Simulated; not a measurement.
**Si12C13O: single-point calculation (part 1 of 2)**

- system: Si12C13O (slab, 26 atoms in the cell)
- method: DFT PBE, scalar-relativistic, plane waves, PAW, PAW set soft_1, no spin polarisation

The structure derives from an entry of the Crystallography Open Database. Figures and captions count atoms from 1; the log counts them from 0 in places.

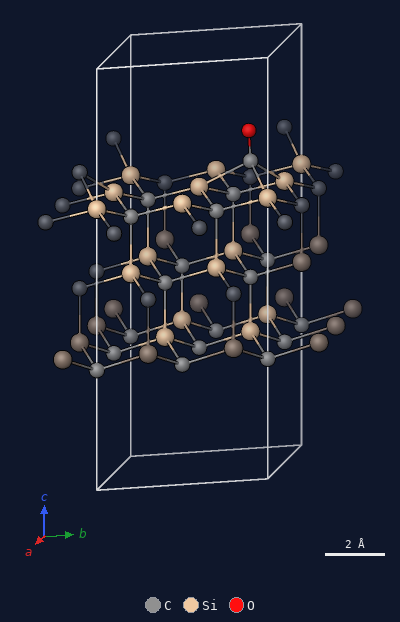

*The input geometry (ball-and-stick view of the cell of the calculation, with the vacuum cut short, seen slightly off an axis; neighbours outside the cell are drawn fainter). An atom can appear more than once, as a periodic image.*

Input file:
```yaml
crystal:
  lattice:
    - [6.1934779796, 0.0, 0.0]
    - [-3.0967389898, 5.3637092681, 0.0]
    - [0.0, 0.0, 23.6133596715]
  atoms:
    - { symbol: C, position: [0.0, 0.0, 0.1693956326] }
    - { symbol: C, position: [0.0, 0.5, 0.1693956326] }
    - { symbol: C, position: [0.5, 0.0, 0.1693956326] }
    - { symbol: C, position: [0.5, 0.5, 0.1693956326] }
    - { symbol: Si, position: [0.1666666667, 0.3333333333, 0.1961651906] }
    - { symbol: Si, position: [0.1666666667, 0.8333333333, 0.1961651906] }
    - { symbol: Si, position: [0.6666666667, 0.3333333333, 0.1961651906] }
    - { symbol: Si, position: [0.6666666667, 0.8333333333, 0.1961651906] }
    - { symbol: C, position: [0.1666666667, 0.3333333333, 0.2764738643] }
    - { symbol: C, position: [0.1666666667, 0.8333333333, 0.2764738643] }
    - { symbol: C, position: [0.6666666667, 0.3333333333, 0.2764738643] }
    - { symbol: C, position: [0.6666666667, 0.8333333333, 0.2764738643] }
    - { symbol: Si, position: [0.3333333333, 0.1666666667, 0.3012081896] }
    - { symbol: Si, position: [0.3333333333, 0.6666666667, 0.3012081896] }
    - { symbol: Si, position: [0.8333333333, 0.1666666667, 0.3012081896] }
    - { symbol: Si, position: [0.8333333333, 0.6666666667, 0.3012081896] }
    - { symbol: C, position: [0.3333333333, 0.1666666667, 0.3851557565] }
    - { symbol: C, position: [0.3333333333, 0.6666666667, 0.3851557565] }
    - { symbol: C, position: [0.8333333333, 0.1666666667, 0.3851557565] }
    - { symbol: C, position: [0.8333333333, 0.6666666667, 0.3851557565] }
    - { symbol: Si, position: [0.0, 0.0, 0.4071152858] }
    - { symbol: Si, position: [0.0, 0.5, 0.4071152858] }
    - { symbol: Si, position: [0.5, 0.0, 0.4071152858] }
    - { symbol: Si, position: [0.5, 0.5, 0.4071152858] }
    - { symbol: C, position: [0.6666666667, 0.8333333333, 0.4477702376] }
    - { symbol: O, position: [0.715141868, 0.8333333333, 0.4952210864] }
basis:
  ecutwfc: 420
kpoints:
  mp_grid: { grid: [6, 6, 1] }
hamiltonian:
  xc: pbe
  pseudopotentials: { kind: paw, paw: { folder: soft_1 } }
scf:
  occupations: { method: gaussian, width: 0.05 }
output:
  forces: true
  eigenvalues: true
  write_density: true
  write_potential: true
  elf: true
  volumetric_format: npy
efield:
  axis: 3
  dipole_correction: true
  ramp_width: 0.04
```

Run on 2 threads of Arm Neoverse V2, 24 GiB of memory available, shared host.

Command:
```bash
dft run input.yaml --threads 2 --pin off --max-ram 6144MiB --backend cpu --events-out ev --progress --plain --runs-dir out
```

Log:
```
Engine: dft, aarch64-unknown-linux-gnu
Pseudopotentials: kind: paw
Pseudopotential: C, paw, valence charge 4, recommended cutoff 420 eV (normal), [file]
Pseudopotential: Si, paw, valence charge 4, recommended cutoff 420 eV (normal), [file]
Pseudopotential: O, paw, valence charge 6, recommended cutoff 420 eV (normal), [file]
Functional definition: PBE
  parameter kappa = 0.804
  parameter beta = 0.06672455060314922
  exchange = pbe_x(kappa = kappa, mu = beta*pi^2/3)
  correlation = pbe_c(beta = beta)
Crystal: 26 atoms, lattice volume = 784.436 Å³
Basis set: ecut = 420 eV, 15373 PW (Γ), exchange–correlation on 90×90×320 points (8 copies of the dense FFT grid, shifted against one another)
Bands: 79, of which v1, the nominal top of the filled ones, is band 53 counted from 1 (52 counted from 0)
Symmetry: 1 space group operations
Space group: P1 (ITA 1), of the structure as read, at distance tolerance 9.2e-5 Å
k-points: 20 of 36 (time reversal used)
Non-local potential: C, projectors of the file, l = 0: 2, l = 1: 2, l = 2: 1
Non-local potential: Si, projectors of the file, l = 0: 2, l = 1: 2, l = 2: 1
Non-local potential: O, projectors of the file, l = 0: 2, l = 1: 2, l = 2: 1
PAW form: soft (Blöchl's): semilocal exchange-correlation on the pseudo side does not see the compensation charge
PAW one-centre angular grid: C, 110 points (default); XC on 64 Gauss nodes
PAW one-centre angular grid: Si, 110 points (default); XC on 64 Gauss nodes
PAW one-centre angular grid: O, 110 points (default); XC on 64 Gauss nodes
Initial density: superposition of atomic densities (neutral atoms: chi_scale 0, normalization atom)
Initial wavefunctions: pseudopotential atomic-orbital guess
Functional: x = pbe(κ = 0.804, μ = 0.2195149727645171), c = pbe(β = 0.06672455060314922)
SCF iter   1: F=—  HF=-11472.337152 eV  |F-HF|=—  |Δ(HF+E_count)|=         —  Δρ=9.02e-2  dr2=2.09e2  ethr=3.10e-3  p=-0.000 e·Å  D=-8.16e-8 V/Å  ΔV_dip=0.00 eV  dr2_dipole=6.08e1  V_vac-E_F(+/−)=8.52/8.52 eV  ⟨swp⟩=8.7  Hψ=9465  notcnv=0  defer=251
efield: sawtooth ramp at fractional position 0.8123 (placed from the atoms, in the widest stretch of the axis that holds none; the zero of the levels goes with the place), width 0.0400; the density the first Hamiltonian is built on has a dipole p = -0.000 e·Å; the dipole correction subtracts the counter field D = -8.16e-8 V/Å, which shifts the + side's vacuum level by +0.00 eV against the − side's; the planar-averaged density in the ramp window peaks in size at 1.2e-7 e/Å³
preconditioner: auto → Resta (q_TF=auto, 1.954 Å⁻¹)  ε∞=2.3  [insulator: Δε(μ)=1.307 eV  Ē_g=11.846 eV  σ=0.050 eV  W_gap=1.00  n_scr=80 (ndim 8)  ℏωp=13.5 eV  f_vac=0.570  D(μ)=0.00/eV (n_scr^D=0)  ε∞_Penn≈2.3  vacuum switching on, ρ_ref=1.0e-2 e/Å³]
SCF iter   2: F=—  HF=-11856.662347 eV  |F-HF|=—  |Δ(HF+E_count)|=    3.84e2  Δρ=2.03e-1  dr2=1.26e4  ethr=3.10e-3  p=5.168 e·Å  D=1.19e0 V/Å  ΔV_dip=-28.15 eV  dr2_dipole=1.00e4  V_vac-E_F(+/−)=-5.45/22.70 eV  ⟨swp⟩=28.8  Hψ=27212  notcnv=0  defer=443  recentre
preconditioner: auto → LDOS  [metal: Δε(μ)=0.041 eV  Ē_g=14.486 eV  σ=0.050 eV  W_gap=0.42  n_scr=80 (ndim 8)  ℏωp=13.2 eV  f_vac=0.580  D(μ)=9.03/eV (n_scr^D=52)  β→1.0]
SCF iter   3: F=—  HF=-11463.336683 eV  |F-HF|=—  |Δ(HF+E_count)|=    3.93e2  Δρ=7.53e-2  dr2=1.68e2  ethr=3.10e-3  p=0.086 e·Å  D=1.99e-2 V/Å  ΔV_dip=-0.47 eV  dr2_dipole=5.22e1  V_vac-E_F(+/−)=8.09/8.56 eV  ⟨swp⟩=11.4  Hψ=12019  notcnv=0  defer=386
SCF iter   4: F=—  HF=-11454.094244 eV  |F-HF|=—  |Δ(HF+E_count)|=    9.24e0  Δρ=5.85e-2  dr2=9.58e1  ethr=3.10e-3  p=-0.047 e·Å  D=-1.08e-2 V/Å  ΔV_dip=0.25 eV  dr2_dipole=2.69e1  V_vac-E_F(+/−)=9.13/8.90 eV  ⟨swp⟩=6.5  Hψ=3402  notcnv=0  defer=393
SCF iter   5: F=—  HF=-11449.701242 eV  |F-HF|=—  |Δ(HF+E_count)|=    4.39e0  Δρ=4.27e-2  dr2=8.95e1  ethr=3.10e-3  p=0.398 e·Å  D=9.19e-2 V/Å  ΔV_dip=-2.17 eV  dr2_dipole=3.34e1  V_vac-E_F(+/−)=6.18/8.36 eV  ⟨swp⟩=5.1  Hψ=3286  notcnv=0  defer=377
SCF iter   6: F=—  HF=-11446.179160 eV  |F-HF|=—  |Δ(HF+E_count)|=    3.52e0  Δρ=2.34e-2  dr2=1.67e1  ethr=3.10e-3  p=0.945 e·Å  D=2.18e-1 V/Å  ΔV_dip=-5.15 eV  dr2_dipole=7.03e0  V_vac-E_F(+/−)=2.03/7.16 eV  ⟨swp⟩=4.8  Hψ=2696  notcnv=0  defer=378
SCF iter   7: F=—  HF=-11446.578692 eV  |F-HF|=—  |Δ(HF+E_count)|=   4.00e-1  Δρ=2.27e-2  dr2=5.64e1  ethr=3.10e-3  p=1.254 e·Å  D=2.89e-1 V/Å  ΔV_dip=-6.83 eV  dr2_dipole=1.91e1  V_vac-E_F(+/−)=-0.44/6.35 eV  ⟨swp⟩=5.8  Hψ=3282  notcnv=0  defer=356  recentre
SCF iter   8: F=—  HF=-11445.296500 eV  |F-HF|=—  |Δ(HF+E_count)|=    1.28e0  Δρ=7.35e-3  dr2=3.61e0  ethr=3.10e-3  p=0.932 e·Å  D=2.15e-1 V/Å  ΔV_dip=-5.08 eV  dr2_dipole=2.01e0  V_vac-E_F(+/−)=1.59/6.65 eV  ⟨swp⟩=4.5  Hψ=2154  notcnv=0  defer=389
SCF iter   9: F=—  HF=-11445.236145 eV  |F-HF|=—  |Δ(HF+E_count)|=   6.04e-2  Δρ=6.46e-3  dr2=6.98e0  ethr=3.10e-3  p=0.783 e·Å  D=1.81e-1 V/Å  ΔV_dip=-4.27 eV  dr2_dipole=3.73e0  V_vac-E_F(+/−)=2.40/6.65 eV  ⟨swp⟩=1.2  Hψ=1315  notcnv=0  defer=390
SCF iter  10: F=—  HF=-11445.114347 eV  |F-HF|=—  |Δ(HF+E_count)|=   1.22e-1  Δρ=7.59e-3  dr2=6.78e0  ethr=3.10e-3  p=0.458 e·Å  D=1.06e-1 V/Å  ΔV_dip=-2.49 eV  dr2_dipole=3.15e0  V_vac-E_F(+/−)=4.21/6.70 eV  ⟨swp⟩=1.9  Hψ=1368  notcnv=0  defer=392
SCF iter  11: F=—  HF=-11444.998752 eV  |F-HF|=—  |Δ(HF+E_count)|=   1.16e-1  Δρ=1.92e-3  dr2=2.67e-1  ethr=3.10e-3  p=0.340 e·Å  D=7.85e-2 V/Å  ΔV_dip=-1.85 eV  dr2_dipole=1.10e-1  V_vac-E_F(+/−)=4.71/6.56 eV  ⟨swp⟩=2.0  Hψ=1412  notcnv=0  defer=381
SCF iter  12: F=—  HF=-11444.993672 eV  |F-HF|=—  |Δ(HF+E_count)|=   5.08e-3  Δρ=3.65e-4  dr2=4.24e-3  ethr=2.52e-4  p=0.342 e·Å  D=7.88e-2 V/Å  ΔV_dip=-1.86 eV  dr2_dipole=1.10e-3  V_vac-E_F(+/−)=4.72/6.58 eV  ⟨swp⟩=5.2  Hψ=1981  notcnv=0  defer=373
SCF iter  13: F=—  HF=-11444.992978 eV  |F-HF|=—  |Δ(HF+E_count)|=   6.94e-4  Δρ=1.27e-4  dr2=5.25e-4  ethr=4.00e-6  p=0.343 e·Å  D=7.91e-2 V/Å  ΔV_dip=-1.87 eV  dr2_dipole=1.64e-4  V_vac-E_F(+/−)=4.71/6.58 eV  ⟨swp⟩=2.7  Hψ=2359  notcnv=0  defer=366
SCF iter  14: F=—  HF=-11444.993003 eV  |F-HF|=—  |Δ(HF+E_count)|=   2.51e-5  Δρ=4.37e-5  dr2=2.53e-5  ethr=4.95e-7  p=0.342 e·Å  D=7.90e-2 V/Å  ΔV_dip=-1.87 eV  dr2_dipole=2.26e-7  V_vac-E_F(+/−)=4.71/6.58 eV  ⟨swp⟩=2.9  Hψ=1680  notcnv=0  defer=366
SCF iter  15: F=—  HF=-11444.992602 eV  |F-HF|=—  |Δ(HF+E_count)|=   4.01e-4  Δρ=2.63e-5  dr2=1.34e-5  ethr=2.38e-8  p=0.342 e·Å  D=7.90e-2 V/Å  ΔV_dip=-1.86 eV  dr2_dipole=3.47e-6  V_vac-E_F(+/−)=4.71/6.58 eV  ⟨swp⟩=2.7  Hψ=2604  notcnv=0  defer=366
SCF iter  16: F=—  HF=-11444.992604 eV  |F-HF|=—  |Δ(HF+E_count)|=   1.46e-6  Δρ=9.30e-6  dr2=1.39e-6  ethr=1.27e-8  p=0.342 e·Å  D=7.90e-2 V/Å  ΔV_dip=-1.86 eV  dr2_dipole=1.26e-7  V_vac-E_F(+/−)=4.71/6.58 eV  ⟨swp⟩=2.8  Hψ=2087  notcnv=0  defer=366
SCF iter  17: F=—  HF=-11444.992604 eV  |F-HF|=—  |Δ(HF+E_count)|=   1.31e-7  Δρ=4.14e-6  dr2=3.11e-7  ethr=1.31e-9  p=0.342 e·Å  D=7.90e-2 V/Å  ΔV_dip=-1.86 eV  dr2_dipole=5.43e-8  V_vac-E_F(+/−)=4.71/6.58 eV  ⟨swp⟩=2.0  Hψ=2064  notcnv=0  defer=366
SCF iter  18: F=-11444.992604 eV  HF=-11444.992604 eV  |F-HF|=6.24e-8  |Δ(HF+E_count)|=   2.23e-7  Δρ=1.96e-6  dr2=5.26e-8  ethr=9.43e-11  p=0.342 e·Å  D=7.90e-2 V/Å  ΔV_dip=-1.86 eV  dr2_dipole=3.56e-11  V_vac-E_F(+/−)=4.71/6.58 eV  ⟨swp⟩=39.1  Hψ=23450  notcnv=0
SCF 1 converged in 18 iterations: F = -11444.992604 eV  dr2 = 5.26e-8
  greatest PAW one-centre occupation: 0.886 electrons in one spin orbital (limit 2), on the O atom at site 25 (counted from 0), in its partial waves of l = 0
```

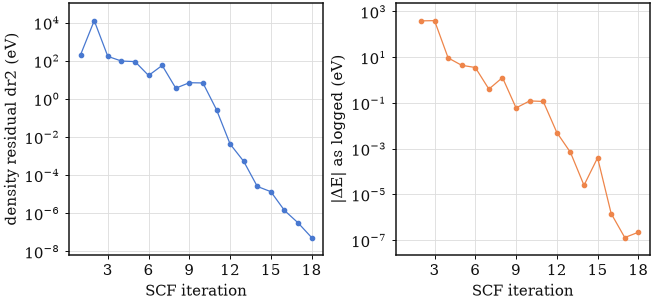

*Convergence of the self-consistent field: density residual dr2 and size of the energy change against the SCF iteration.*

The residual falls unevenly and jumps up by a factor of two or more 2 times on the way down.

```
WARN: The output density's exchange-correlation potential varies sharply where the density is thin. Do not read a vacuum level from v_tot or v_xc, or from such a field of the output density. On a cell that repeats whose density bears no net charge and no dipole along the vacuum's axis use v_es (v_loc + v_h of the components); under efield.dipole_correction with no amplitude use v_es + v_field, which holds any external_charges[].barrier, or the levels of the report's work_function block, which leave it out; under a non-zero efield.amplitude the vacuum is tilted and has no level; on a cell that repeats and bears such a dipole with no correction it is tilted too, and efield.dipole_correction with no amplitude gives each side of its ramp a level where efield: is served; in a cell that repeats whose density bears a net charge (total_charge, or a fill off its count) it is curved and has none; of a slab under crystal.periodic whose density bears no net charge use v_es, which has a level on each side, short of where the two are joined; of another it falls or rises all the way out and has none; of a slab beside external_charges read slab_vacuum_level instead, which it has where they leave it neutral. The grid or the basis barely resolves most such structure, and the values can differ between equally converged runs; as a rule a tighter scf.convergence.dr2_threshold does not remove it. Where the density itself ripples (under the LDA too) a higher basis.ecutwfc lessens it. The files hold the spikes' plane waves up to the density's cutoff. Files: v_tot_of_output_density and the like, and their columns of v_z.tsv (output.write_potential); v_xc_of_output_density and the like, and their columns of v_comp_z.tsv (output.write_potential_components). Measured: with its Gaussian average of σ = 0.25 Å subtracted twice, the exchange-correlation potential is over 0.1 eV at 10 of the grid points where the equally averaged density (valence and model cores) is under 1e-3 e/Å³, and 0.134 eV at the most among them, at an averaged density of 9.4e-4 e/Å³. The input density's (outcome.potential() and, of a run that writes arrays, v_tot and v_xc) is over 0.1 eV, so measured, at 43 points of its own thin density, 0.143 eV at the most. See output.write_potential in the manual, Limitations
SCF converged after 18 iterations
Free energy (F): -11444.992604 eV
Harris-Foulkes:  -11444.992604 eV  (|F-HF|=6.24e-8)
Internal energy: -11444.974762 eV  (E = F + TS)
E sigma→0 (E₀):  -11444.983683 eV
Entropy (-TS):   -0.017842 eV (-0.686 meV/atom)
Fermi energy:    -0.191393 eV
```

Time and hardware: the PBE single point behind this (26 atoms in its input) needed 2.2 min (wall time) on 2 threads of Arm Neoverse V2. The machine was shared, and the program was a development build.
